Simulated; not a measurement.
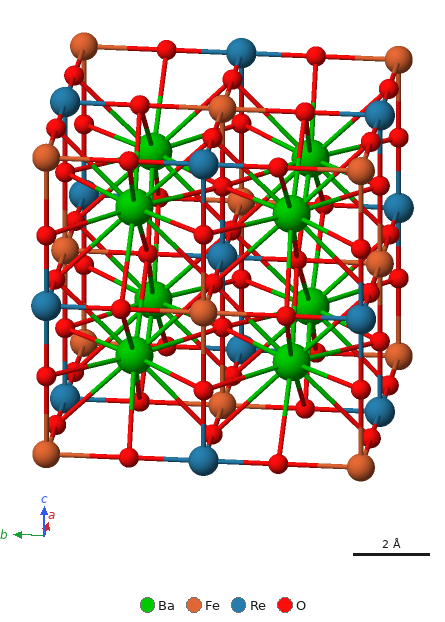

Fig. 1: The starting structure (ball-and-stick view of the cell 4 times as large as that of the calculation, set on its symmetry axes, seen at an oblique angle).

# Run report: Ba₂FeReO₆, geometry relaxation (part 1 of 2)

The run: geometry relaxation of Ba₂FeReO₆ (10 atoms in the cell). Method and program: DFT, PBE, plane waves, PAW, Ueff = 5.3 eV on Fe d, spin-polarised.

The structure derives from a Materials Project entry.

What the program printed
```
Warning: basis.ecutwfc = 200 eV is below the records' recommended 420 eV, and the density's cutoff is lower with it unless basis.ecutrho_ratio is high enough to keep the records' density cutoff: compare with a run at a higher cutoff
Warning: where an SCF of this run starts from atoms to list the orders of its open shells, Fe (site 2, from 0) starts with 4.00 μB on its 3d shell, in the place of the 4.13 μB that the deck gives it: its open shells can hold no more by Hund's first rule. To start from spheres of the given moment, type scf.initial_density.shell_occupations: []
Warning: output.stress: scf.convergence.dr2_threshold = 1e-7 eV (the SCF's general default) is looser than the 1e-9 eV advised for a printed stress (1e-10 eV for each atom of the cell: 10). What an SCF threshold leaves in a stress goes as its square root, and in the free energy as the threshold itself, and one threshold admits the most on a small cell: of the crystals measured, under no hybrid functional and no lock of the moments, on runs that ended without the residual-converged pass, on stresses that held no estimate of that error, the worst erred by over 100 MPa in a component at 1e-7 eV an atom and by under 5 at 1e-10. Every solve of this run answers to scf.convergence.dr2_threshold, and the tensor of one is reported: a single SCF on the reported geometry and on this run's grids (its basis.xc_grid and basis.ecutrho_ratio typed), with scf.convergence.dr2_threshold at 1e-9 eV or tighter, prints it and tightens no other solve. Else set scf.convergence.dr2_threshold to 1e-9 eV or tighter. The threshold is an SCF's pass mark: one that does not reach it within its budget of iterations ends unconverged, or closes short of it on a stop that the run arms, and scf.convergence.dr2_threshold's page says what that costs each kind of run
The last accepted step is kept in [file] (removed where the run ends without a failure and the disk answers)
Ba: projections on atomic orbitals take those of the free atom [Kr 4d10] 5s2 5p6 6s2, of charge +0.00 (hamiltonian.pseudopotentials.projection_atoms); the dataset's partial waves leave at most 9.7e-6 of an orbital's norm unspanned inside its sphere
Fe: projections on atomic orbitals take those of the free atom [Ne] 3s2 3p6 3d6 4s2, of charge +0.00 (hamiltonian.pseudopotentials.projection_atoms); the dataset's partial waves leave at most 1.1e-6 of an orbital's norm unspanned inside its sphere
Re: projections on atomic orbitals take those of the free atom [Kr 4d10 4f14] 5s2 5p6 5d5 6s2, of charge +0.00 (hamiltonian.pseudopotentials.projection_atoms); the dataset's partial waves leave at most 7.1e-5 of an orbital's norm unspanned inside its sphere
O: projections on atomic orbitals take those of the free atom [He] 2s2 2p4, of charge +0.00 (hamiltonian.pseudopotentials.projection_atoms); the dataset's partial waves leave at most 1.9e-8 of an orbital's norm unspanned inside its sphere
Engine: dft, aarch64-unknown-linux-gnu
Pseudopotentials: kind: paw
Pseudopotential: Ba, paw, valence charge 10, recommended cutoff 420 eV (normal), Ba.paw
Pseudopotential: Fe, paw, valence charge 16, recommended cutoff 420 eV (normal), Fe.paw
Pseudopotential: Re, paw, valence charge 15, recommended cutoff 420 eV (normal), Re.paw
Pseudopotential: O, paw, valence charge 6, recommended cutoff 420 eV (normal), O.paw
Functional definition: PBE
  parameter kappa = 0.804
  parameter beta = 0.06672455060314922
  exchange = pbe_x(kappa = kappa, mu = beta*pi^2/3)
  correlation = pbe_c(beta = beta)
davidson cushion auto → off  (block headroom 10 ≥ Hubbard manifold empty extent 2; pin scf.eigensolver.cushion to override)
Crystal: 10 atoms, lattice volume = 148.084 Å³
Basis set: ecut = 200 eV, 941 PW (Γ), exchange–correlation on 60×60×60 points (8 copies of the dense FFT grid, shifted against one another)
Bands: 56, of which v1, the nominal top of the filled ones, is band 44 counted from 1 (43 counted from 0)
Symmetry: 48 space group operations
Space group: Fm-3m (ITA 225), of the structure as read, at distance tolerance 5.3e-5 Å
Magnetic group: BNS 225.116 (UNI 1618), of the structure as read, at distance tolerance 5.3e-5 Å
k-points: 29 of 512
Non-local potential: Ba, projectors of the file, l = 0: 3, l = 1: 2, l = 2: 2, l = 3: 2
Non-local potential: Fe, projectors of the file, l = 0: 3, l = 1: 2, l = 2: 3, l = 3: 1
Non-local potential: Re, projectors of the file, l = 0: 3, l = 1: 2, l = 2: 2, l = 3: 1
Non-local potential: O, projectors of the file, l = 0: 2, l = 1: 2, l = 2: 1
PAW form: soft (Blöchl's): semilocal exchange-correlation on the pseudo side does not see the compensation charge
PAW one-centre angular grid: Ba, 194 points (default); XC on 64 Gauss nodes
PAW one-centre angular grid: Fe, 590 points (default); XC on 64 Gauss nodes
PAW one-centre angular grid: Re, 590 points (default); XC on 64 Gauss nodes
PAW one-centre angular grid: O, 110 points (default); XC on 64 Gauss nodes
Initial density: superposition of atomic densities (chi_scale 0.1, normalization cell, long waves kept (reshape's long-wave potential 0.00 eV rms))
Starting moments: Σ|m| = 4.78 μB on 2 of 10 sites
Initial wavefunctions: pseudopotential atomic-orbital guess
Functional: x = pbe(κ = 0.804, μ = 0.2195149727645171), c = pbe(β = 0.06672455060314922)
iter 1 solved again at ethr=5.58e-2 eV; its pass at ethr=1.00e-1 eV (dr2=4.85e1 eV) is discarded
SCF iter   1: F=—  HF=-30607.337518 eV  |F-HF|=—  |Δ(HF+E_count)|=         —  Δρ=1.05e-1 (↑8.30e-2 ↓1.05e-1)  dr2=4.86e1  dr2_m=1.04e0  M=3.000 μB ∫|m|=3.464 μB  β_m=0.30  ethr=5.58e-2  ⟨swp⟩=2.2  Hψ=16760  notcnv=0
preconditioner: auto → Kerker (q_TF=auto, 2.497 Å⁻¹)  [metal: Δε(μ)=0.001 eV  Ē_g=11.440 eV  σ=0.100 eV  W_gap=0.01  n_scr=50 (ndim 8)  ℏωp=25.0 eV  f_vac=0.000  D(μ)=9.36/eV (n_scr^D=112)]
spin=Collinear: Kerker preconditioning applied to the charge; magnetization (m = ρ↑ − ρ↓) channel mixes plain (no charge-response kernel on spin).
SCF iter   2: F=—  HF=-30600.422815 eV  |F-HF|=—  |Δ(HF+E_count)|=    6.91e0  Δρ=5.10e-2 (↑5.05e-2 ↓5.10e-2)  dr2=1.22e1  dr2_m=6.76e-2  M=3.002 μB ∫|m|=4.371 μB  β_m=1.00  ethr=5.58e-2  ⟨swp⟩=2.1  Hψ=6502  notcnv=0
SCF iter   3: F=—  HF=-30597.510893 eV  |F-HF|=—  |Δ(HF+E_count)|=    2.91e0  Δρ=3.20e-2 (↑2.19e-2 ↓3.20e-2)  dr2=2.18e0  dr2_m=3.67e-1  M=3.001 μB ∫|m|=5.080 μB  β_m=1.00  ethr=1.41e-2  ⟨swp⟩=4.8  Hψ=8270  notcnv=0  defer=1
SCF iter   4: F=—  HF=-30597.339781 eV  |F-HF|=—  |Δ(HF+E_count)|=   1.71e-1  Δρ=5.18e-2 (↑9.59e-3 ↓5.18e-2)  dr2=5.68e0  dr2_m=7.82e-1  M=3.000 μB ∫|m|=4.030 μB  β_m=0.30  ethr=2.50e-3  ⟨swp⟩=5.2  Hψ=7858  notcnv=0  defer=6
SCF iter   5: F=—  HF=-30597.139855 eV  |F-HF|=—  |Δ(HF+E_count)|=   2.00e-1  Δρ=1.37e-2 (↑8.90e-3 ↓1.37e-2)  dr2=7.45e-1  dr2_m=1.80e-2  M=3.000 μB ∫|m|=4.497 μB  β_m=1.00  ethr=2.50e-3  ⟨swp⟩=3.4  Hψ=6630  notcnv=0  defer=7
SCF iter   6: F=—  HF=-30597.775984 eV  |F-HF|=—  |Δ(HF+E_count)|=   6.36e-1  Δρ=6.44e-2 (↑5.79e-3 ↓6.44e-2)  dr2=1.01e1  dr2_m=1.25e0  M=3.004 μB ∫|m|=6.111 μB  β_m=1.00  ethr=8.56e-4  ⟨swp⟩=4.9  Hψ=8219  notcnv=0  defer=11
SCF iter   7: F=—  HF=-30597.635666 eV  |F-HF|=—  |Δ(HF+E_count)|=   1.40e-1  Δρ=3.63e-2 (↑2.76e-2 ↓3.63e-2)  dr2=9.20e0  dr2_m=3.13e-2  M=3.000 μB ∫|m|=6.354 μB  β_m=1.00  ethr=8.56e-4  ⟨swp⟩=3.5  Hψ=6796  notcnv=0  defer=2
SCF iter   8: F=—  HF=-30596.970598 eV  |F-HF|=—  |Δ(HF+E_count)|=   6.65e-1  Δρ=2.21e-2 (↑2.21e-2 ↓1.46e-2)  dr2=3.45e0  dr2_m=2.48e-2  M=3.000 μB ∫|m|=6.026 μB  β_m=0.30  ethr=8.56e-4  ⟨swp⟩=4.1  Hψ=7423  notcnv=0  defer=4
Mixer restart at iter 8: flushing history
spin-set hold released at iteration 8 (site moments contracting): the magnetisation degrees of freedom join the quasi-Newton model from the next iteration; the mixer history was flushed
SCF iter   9: F=—  HF=-30596.943051 eV  |F-HF|=—  |Δ(HF+E_count)|=   2.75e-2  Δρ=5.80e-2 (↑1.37e-2 ↓5.80e-2)  dr2=3.48e0  dr2_m=1.70e0  M=3.000 μB ∫|m|=4.429 μB  ethr=8.56e-4  ⟨swp⟩=3.7  Hψ=7010  notcnv=0  defer=12
Mixer restart at iter 9: flushing history
SCF iter  10: F=—  HF=-30597.323360 eV  |F-HF|=—  |Δ(HF+E_count)|=   3.80e-1  Δρ=3.79e-2 (↑1.03e-2 ↓3.79e-2)  dr2=4.42e0  dr2_m=2.76e-1  M=3.000 μB ∫|m|=5.892 μB  ethr=8.56e-4  ⟨swp⟩=4.4  Hψ=8086  notcnv=0  defer=4
iter 11 solved again at ethr=1.63e-5 eV; its pass at ethr=8.56e-4 eV (dr2=1.42e-2 eV) is discarded
SCF iter  11: F=—  HF=-30597.083487 eV  |F-HF|=—  |Δ(HF+E_count)|=   2.40e-1  Δρ=1.60e-3 (↑1.37e-3 ↓1.60e-3)  dr2=1.47e-2  dr2_m=5.59e-4  M=3.000 μB ∫|m|=4.836 μB  ethr=1.63e-5  ⟨swp⟩=2.9  Hψ=12430  notcnv=0
Mixer restart at iter 11: flushing history
SCF iter  12: F=—  HF=-30597.082832 eV  |F-HF|=—  |Δ(HF+E_count)|=   6.55e-4  Δρ=9.58e-5 (↑7.35e-5 ↓9.58e-5)  dr2=2.50e-5  dr2_m=1.23e-6  M=3.000 μB ∫|m|=4.756 μB  β_m=0.30  ethr=1.63e-5  ⟨swp⟩=2.0  Hψ=5855  notcnv=0  defer=1
SCF iter  13: F=—  HF=-30597.082835 eV  |F-HF|=—  |Δ(HF+E_count)|=         —  Δρ=5.83e-5 (↑5.29e-5 ↓5.83e-5)  dr2=1.67e-5  dr2_m=4.63e-7  M=3.000 μB ∫|m|=4.757 μB  β_m=1.00  ethr=2.88e-8  ⟨swp⟩=4.0  Hψ=7648  notcnv=0
Mixer restart at iter 13: flushing history
SCF iter  14: F=—  HF=-30597.051443 eV  |F-HF|=—  |Δ(HF+E_count)|=         —  Δρ=4.20e-2 (↑5.95e-5 ↓4.20e-2)  dr2=3.82e0  dr2_m=5.98e-1  M=3.000 μB ∫|m|=5.870 μB  ethr=5.75e-5  ⟨swp⟩=2.3  Hψ=5859  notcnv=0
Mixer restart at iter 14: flushing history
SCF iter  15: F=—  HF=-30597.082835 eV  |F-HF|=—  |Δ(HF+E_count)|=         —  Δρ=6.03e-5 (↑4.52e-5 ↓6.03e-5)  dr2=1.36e-5  dr2_m=6.17e-7  M=3.000 μB ∫|m|=4.757 μB  β_m=0.30  ethr=1.92e-8  ⟨swp⟩=2.1  Hψ=5810  notcnv=0
SCF iter  16: F=—  HF=-30597.082833 eV  |F-HF|=—  |Δ(HF+E_count)|=   1.32e-6  Δρ=6.96e-5 (↑2.49e-5 ↓6.96e-5)  dr2=8.04e-6  dr2_m=1.47e-6  M=3.000 μB ∫|m|=4.756 μB  β_m=0.30  ethr=1.56e-8  ⟨swp⟩=2.0  Hψ=5808  notcnv=0
SCF iter  17: F=—  HF=-30597.082833 eV  |F-HF|=—  |Δ(HF+E_count)|=   2.62e-7  Δρ=3.38e-5 (↑1.88e-5 ↓3.38e-5)  dr2=3.54e-6  dr2_m=2.72e-7  M=3.000 μB ∫|m|=4.757 μB  ethr=9.24e-9  ⟨swp⟩=2.1  Hψ=5821  notcnv=0
Mixer restart at iter 17: flushing history
SCF iter  18: F=-30597.082833 eV  HF=-30597.082833 eV  |F-HF|=6.50e-7  |Δ(HF+E_count)|=   1.81e-8  Δρ=1.30e-5 (↑1.07e-5 ↓1.30e-5)  dr2=7.73e-7  dr2_m=6.87e-9  M=3.000 μB ∫|m|=4.756 μB  ethr=4.07e-9  ⟨swp⟩=3.0  Hψ=7191  notcnv=0
SCF iter  19: F=-30597.082833 eV  HF=-30597.082833 eV  |F-HF|=6.58e-7  |Δ(HF+E_count)|=   2.30e-9  Δρ=1.30e-5 (↑1.07e-5 ↓1.30e-5)  dr2=7.82e-7  dr2_m=6.89e-9  M=3.000 μB ∫|m|=4.756 μB  ethr=8.88e-10  ⟨swp⟩=3.5  Hψ=8003  notcnv=0
SCF 1 converged in 19 iterations: F = -30597.082833 eV  dr2 = 7.82e-7
  Residual-converged pass: ⟨swp⟩=2.0  Hψ=4124  notcnv=0  max |occ|·‖R‖ = 3.3e-5 eV (tolerance 3.3e-5 eV)  dr2=7.86e-7  dr2_m=6.97e-9  dr2_onsite=5.30e-8  max |Δocc| = 9.5e-10
  greatest PAW one-centre occupation: 1.063 electrons in one spin orbital (limit 2), on the Fe atom at site 2 (counted from 0), in its partial waves of l = 1
relax step   1: F+E_penalty+E_count = -30597.08283253 eV  Δ(F+E_penalty+E_count) = +0.000e0 eV  max|allowed force component| = 9.964e-1 eV/Å  Δτ_max = 0.0000 Å  (19 SCF iters, dr2 threshold 2.50e-6 eV, accepted)
Initial density: handed on by an earlier stage of this run
Starting moments: Σ|m| = 4.78 μB on 2 of 10 sites; this step starts from the density that it was given
Initial wavefunctions: those handed on with the density
iter 1 solved again at ethr=2.42e-3 eV; its pass at ethr=1.00e-1 eV (dr2=2.11e0 eV) is discarded
SCF iter   1: F=—  HF=-30597.242097 eV  |F-HF|=—  |Δ(HF+E_count)|=         —  Δρ=3.06e-2 (↑6.62e-3 ↓3.06e-2)  dr2=2.12e0  dr2_m=3.03e-1  M=3.000 μB ∫|m|=5.516 μB  ethr=2.42e-3  ⟨swp⟩=3.8  Hψ=12341  notcnv=0  defer=12
preconditioner: auto → Kerker (q_TF=auto, 2.497 Å⁻¹)  [metal: Δε(μ)=0.025 eV  Ē_g=11.861 eV  σ=0.100 eV  W_gap=0.14  n_scr=50 (ndim 8)  ℏωp=25.0 eV  f_vac=0.006  D(μ)=4.11/eV (n_scr^D=26)]
spin=Collinear: Kerker preconditioning applied to the charge; magnetization (m = ρ↑ − ρ↓) channel mixes plain (no charge-response kernel on spin).
SCF iter   2: F=—  HF=-30597.185595 eV  |F-HF|=—  |Δ(HF+E_count)|=   5.65e-2  Δρ=1.32e-2 (↑2.81e-3 ↓1.32e-2)  dr2=3.85e-1  dr2_m=6.93e-2  M=3.000 μB ∫|m|=5.163 μB  ethr=2.42e-3  ⟨swp⟩=2.5  Hψ=6420  notcnv=0  defer=17
iter 3 solved again at ethr=1.36e-5 eV; its pass at ethr=4.43e-4 eV (dr2=1.19e-2 eV) is discarded
SCF iter   3: F=—  HF=-30597.168585 eV  |F-HF|=—  |Δ(HF+E_count)|=   1.70e-2  Δρ=1.79e-3 (↑1.13e-3 ↓1.79e-3)  dr2=1.21e-2  dr2_m=2.37e-4  M=3.000 μB ∫|m|=4.908 μB  ethr=1.36e-5  ⟨swp⟩=2.3  Hψ=12082  notcnv=0  defer=3
SCF iter   4: F=—  HF=-30597.166828 eV  |F-HF|=—  |Δ(HF+E_count)|=   1.76e-3  Δρ=1.52e-4 (↑9.95e-5 ↓1.52e-4)  dr2=7.40e-5  dr2_m=4.25e-6  M=3.000 μB ∫|m|=4.961 μB  ethr=1.36e-5  ⟨swp⟩=2.0  Hψ=5847  notcnv=0  defer=1
SCF iter   5: F=-30597.166829 eV  HF=-30597.166832 eV  |F-HF|=2.52e-6  |Δ(HF+E_count)|=   3.30e-6  Δρ=2.57e-5 (↑2.57e-5 ↓1.77e-5)  dr2=2.90e-6  dr2_m=3.57e-8  M=3.000 μB ∫|m|=4.968 μB  ethr=8.51e-8  ⟨swp⟩=3.4  Hψ=6787  notcnv=0  defer=1
SCF iter   6: F=-30597.166829 eV  HF=-30597.166832 eV  |F-HF|=2.64e-6  |Δ(HF+E_count)|=   1.37e-7  Δρ=2.64e-5 (↑2.64e-5 ↓1.79e-5)  dr2=3.02e-6  dr2_m=3.94e-8  M=3.000 μB ∫|m|=4.968 μB  ethr=3.34e-9  ⟨swp⟩=5.0  Hψ=9294  notcnv=0  defer=1
the search or the solves at the SCF's close seem to have found levels that the self-consistency loop had missed (the run counts 1). By its estimate they hold under 1e-12 electrons; where the run keeps them, the occupations were computed again with them
SCF 2 converged in 6 iterations: F = -30597.166829 eV  dr2 = 3.02e-6
  Residual-converged pass: ⟨swp⟩=1.5  Hψ=3284  notcnv=0  max |occ|·‖R‖ = 1.7e-4 eV (tolerance 1.7e-4 eV)  dr2=3.02e-6  dr2_m=3.94e-8  dr2_onsite=1.25e-7  max |Δocc| = 1.8e-12
  greatest PAW one-centre occupation: 1.062 electrons in one spin orbital (limit 2), on the Fe atom at site 2 (counted from 0), in its partial waves of l = 1
relax step   2: F+E_penalty+E_count = -30597.16682923 eV  Δ(F+E_penalty+E_count) = -8.400e-2 eV  max|allowed force component| = 1.353e-1 eV/Å  Δτ_max = 0.0329 Å  (6 SCF iters, dr2 threshold 6.21e-5 eV, accepted)
SCF iter   1: F=—  HF=-30597.169732 eV  |F-HF|=—  |Δ(HF+E_count)|=         —  Δρ=4.77e-3 (↑8.15e-4 ↓4.77e-3)  dr2=5.02e-2  dr2_m=7.48e-3  M=3.000 μB ∫|m|=4.863 μB  ethr=3.66e-4  ⟨swp⟩=2.0  Hψ=5856  notcnv=0
preconditioner: auto → Kerker (q_TF=auto, 2.497 Å⁻¹)  [metal: Δε(μ)=0.025 eV  Ē_g=11.878 eV  σ=0.100 eV  W_gap=0.14  n_scr=50 (ndim 8)  ℏωp=25.0 eV  f_vac=0.005  D(μ)=4.95/eV (n_scr^D=26)]
spin=Collinear: Kerker preconditioning applied to the charge; magnetization (m = ρ↑ − ρ↓) channel mixes plain (no charge-response kernel on spin).
iter 2 solved again at ethr=4.24e-7 eV; its pass at ethr=5.77e-5 eV (dr2=3.69e-4 eV) is discarded
SCF iter   2: F=—  HF=-30597.168546 eV  |F-HF|=—  |Δ(HF+E_count)|=   1.19e-3  Δρ=4.00e-4 (↑3.73e-4 ↓4.00e-4)  dr2=4.01e-4  dr2_m=7.84e-5  M=3.000 μB ∫|m|=4.945 μB  ethr=4.24e-7  ⟨swp⟩=3.5  Hψ=12141  notcnv=0
SCF iter   3: F=—  HF=-30597.168440 eV  |F-HF|=—  |Δ(HF+E_count)|=   1.06e-4  Δρ=3.36e-5 (↑3.36e-5 ↓2.49e-5)  dr2=2.81e-6  dr2_m=4.55e-7  M=3.000 μB ∫|m|=4.943 μB  ethr=4.24e-7  ⟨swp⟩=2.6  Hψ=5887  notcnv=0
SCF iter   4: F=-30597.168441 eV  HF=-30597.168441 eV  |F-HF|=6.35e-9  |Δ(HF+E_count)|=   9.94e-7  Δρ=1.68e-6 (↑1.68e-6 ↓1.27e-6)  dr2=1.13e-8  dr2_m=7.28e-10  M=3.000 μB ∫|m|=4.941 μB  ethr=3.23e-9  ⟨swp⟩=3.7  Hψ=7018  notcnv=0
SCF iter   5: F=-30597.168441 eV  HF=-30597.168441 eV  |F-HF|=7.63e-9  |Δ(HF+E_count)|=   4.59e-9  Δρ=1.69e-6 (↑1.69e-6 ↓1.29e-6)  dr2=1.26e-8  dr2_m=7.68e-10  M=3.000 μB ∫|m|=4.941 μB  ethr=1.30e-11  ⟨swp⟩=5.6  Hψ=11733  notcnv=0
the search or the solves at the SCF's close seem to have found levels that the self-consistency loop had missed (the run counts 1). By its estimate they hold under 1e-12 electrons; where the run keeps them, the occupations were computed again with them
SCF 3 converged in 5 iterations: F = -30597.168441 eV  dr2 = 1.26e-8
relax step   3: F+E_penalty+E_count = -30597.16844098 eV  Δ(F+E_penalty+E_count) = -1.612e-3 eV  max|allowed force component| = 1.016e-3 eV/Å  Δτ_max = 0.0040 Å  (5 SCF iters, dr2 threshold 1.14e-6 eV, accepted)
iter 1 solved again at ethr=1.45e-11 eV; its pass at ethr=1.00e-1 eV (dr2=1.26e-8 eV) is discarded
SCF iter   1: F=—  HF=-30597.168441 eV  |F-HF|=—  |Δ(HF+E_count)|=         —  Δρ=1.69e-6 (↑1.69e-6 ↓1.29e-6)  dr2=1.26e-8  dr2_m=7.69e-10  M=3.000 μB ∫|m|=4.941 μB  ethr=1.45e-11  ⟨swp⟩=2.0  Hψ=9060  notcnv=0
preconditioner: auto → Kerker (q_TF=auto, 2.497 Å⁻¹)  [metal: Δε(μ)=0.001 eV  Ē_g=11.877 eV  σ=0.100 eV  W_gap=0.01  n_scr=50 (ndim 8)  ℏωp=25.0 eV  f_vac=0.006  D(μ)=4.71/eV (n_scr^D=26)]
spin=Collinear: Kerker preconditioning applied to the charge; magnetization (m = ρ↑ − ρ↓) channel mixes plain (no charge-response kernel on spin).
SCF iter   2: F=-30597.168441 eV  HF=-30597.168441 eV  |F-HF|=5.33e-9  |Δ(HF+E_count)|=  5.53e-10  Δρ=8.62e-7 (↑6.83e-7 ↓8.62e-7)  dr2=5.87e-9  dr2_m=6.76e-11  M=3.000 μB ∫|m|=4.941 μB  ethr=1.45e-11  ⟨swp⟩=3.3  Hψ=7526  notcnv=0
SCF iter   3: F=-30597.168441 eV  HF=-30597.168441 eV  |F-HF|=5.36e-9  |Δ(HF+E_count)|=  7.28e-12  Δρ=8.63e-7 (↑6.83e-7 ↓8.63e-7)  dr2=5.89e-9  dr2_m=6.78e-11  M=3.000 μB ∫|m|=4.941 μB  ethr=6.75e-12  ⟨swp⟩=4.0  Hψ=8509  notcnv=0
SCF 4 converged in 3 iterations: F = -30597.168441 eV  dr2 = 5.89e-9
relax step   4: F+E_penalty+E_count = -30597.16844098 eV  Δ(F+E_penalty+E_count) = -1.732e-9 eV  max|allowed force component| = 1.044e-3 eV/Å  Δτ_max = 0.0000 Å  (3 SCF iters, accepted)
```

Run time: the run behind this (10 atoms in its input) needed 2 min (wall time) on 2 threads of Arm Neoverse V1, with a peak memory of 0.96 GiB. Command: `dft run input.yaml --threads 2 --pin off --max-ram 5120MiB --backend cpu --events-out ev --progress --plain --runs-dir out`. The host was shared, and the program was a development build.
